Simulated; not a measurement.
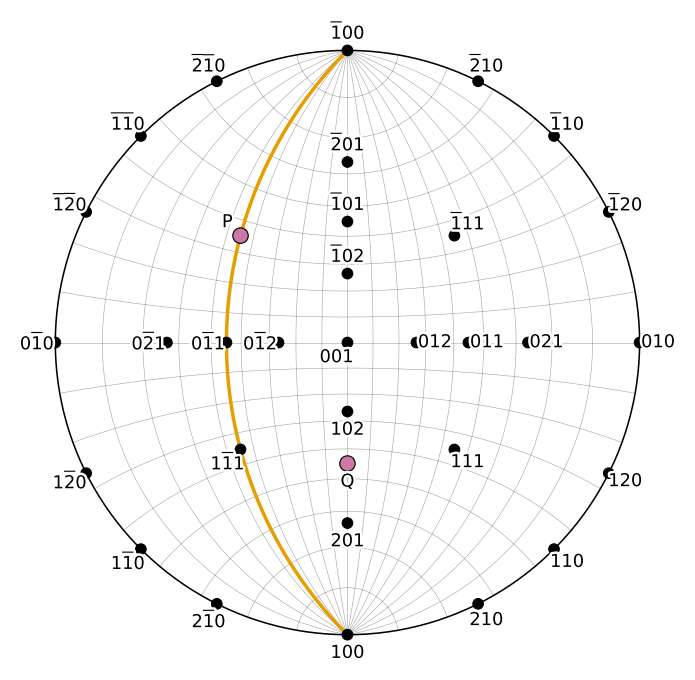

Stereographic projection of plane normals (upper hemisphere) centred on (0 0 1). Crystal: KNbO3, the input geometry of an electronic-structure calculation (not necessarily at equilibrium). Geometry calculated from the standardised cell; symmetry tolerance 0.002 Å.

a = 4.029 Å, b = 4.029 Å, c = 4.029 Å, α = 90.00°, β = 90.00°, γ = 90.00°.

Question: Index the poles marked P, Q.

Answer: P is (−1 −1 1), 54.7° from the centre; Q is (1 0 1), 45.0° from the centre.

Question: Which zone does the coloured great circle trace?

Answer: The zone [0 1 1]: its poles satisfy k + l = 0.

Question: What is the angle between the normals of (0 0 1) and (1 1 0), and what are their d_hkl = 1/|g|?

Answer: 90.0°; d = 4.029 Å and 2.849 Å.

Timing: the LDA single point behind this (5 atoms in its input) took 4.5 s on one thread (processor not recorded). The program was a development build.
